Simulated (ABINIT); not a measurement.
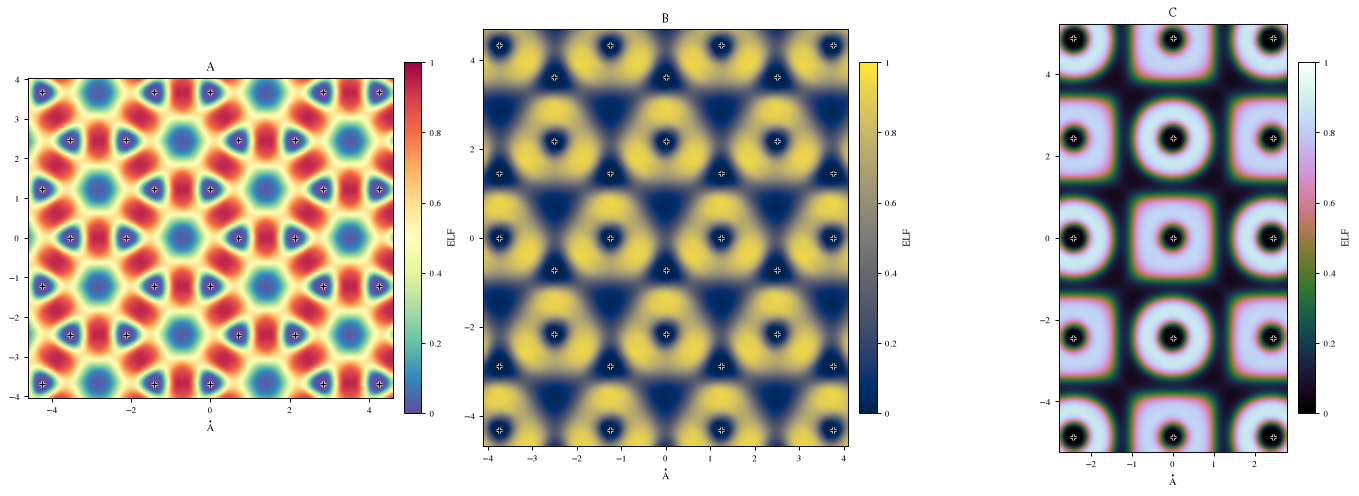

The ELF of 3 systems, each on a plane through atoms (crosses mark nuclei in the plane).

All numbers below come from Kohn-Sham DFT of a periodic cell, PBE, PseudoDojo NC SR PBE v0.4.1 standard (ABINIT 10.8.3).

System 1: BN, the (010) plane of the conventional cell. Space group Fmm2; a cell that goes back to a database of computed crystals (as listed there, or changed since), not necessarily the ambient phase; computed pressure about 2 GPa in this cell.

```yaml
crystal:
  lattice:
    - [2.50326, 0.00000, 0.00000]
    - [0.00000, 6.99063, 0.00000]
    - [0.00000, 0.00000, 4.33218]
  atoms:
    - { symbol: N, position: [0.50000, 0.00000, 0.16665] }
    - { symbol: N, position: [0.00000, 0.50000, 0.16665] }
    - { symbol: N, position: [0.00000, 0.00000, 0.66665] }
    - { symbol: N, position: [0.50000, 0.50000, 0.66665] }
    - { symbol: B, position: [0.00000, 0.00000, 0.00005] }
    - { symbol: B, position: [0.50000, 0.50000, 0.00005] }
    - { symbol: B, position: [0.50000, 0.00000, 0.50005] }
    - { symbol: B, position: [0.00000, 0.50000, 0.50005] }
```

System 2: C, the (001) plane of the conventional cell. Space group C2/m; a cell that goes back to a database of computed crystals (as listed there, or changed since), not necessarily the ambient phase.

System 3: YN, the (001) plane of the conventional cell. Space group Fm-3m; computed pressure about 3 GPa in this cell.

```xyz
8
Lattice="4.8770 0.0000 0.0000 0.0000 4.8770 0.0000 0.0000 0.0000 4.8770" Properties=species:S:1:pos:R:3 pbc="T T T"
Y     0.0000    0.0000    0.0000
Y     2.4385    2.4385    0.0000
Y     2.4385    0.0000    2.4385
Y     0.0000    2.4385    2.4385
N     2.4385    0.0000    0.0000
N     0.0000    2.4385    0.0000
N     0.0000    0.0000    2.4385
N     2.4385    2.4385    2.4385
```

Match each panel to its system.

Answer. Panel A is system 2, C: the plane holds C. C–C (1.42 Å): the ELF peaks at about 0.95 between the atoms: localised, covalent bonding. Panel B is system 1, BN: the plane holds N and B. B–N (1.44 Å): the ELF peaks at about 0.95 between the atoms: a polar covalent bond. Panel C is system 3, YN: the plane holds Y and N. Y–N (2.44 Å): the ELF peaks at about 0.85 in the valence shell of N, 0.6 Å from its nucleus, and drops to about 0.15 between the two atoms; a closed-shell, largely ionic contact.

Run times: 3 timed runs behind this (PBE single point; inputs of 2 atoms) needed 5.2 to 28 s of wall time each, on 4 to 8 MPI ranks of various Arm Neoverse processors. Launch command of the longest: `mpirun --bind-to none -np 4 abinit run.abi > log 2>&1`. The hosts were shared, so the times are rough.
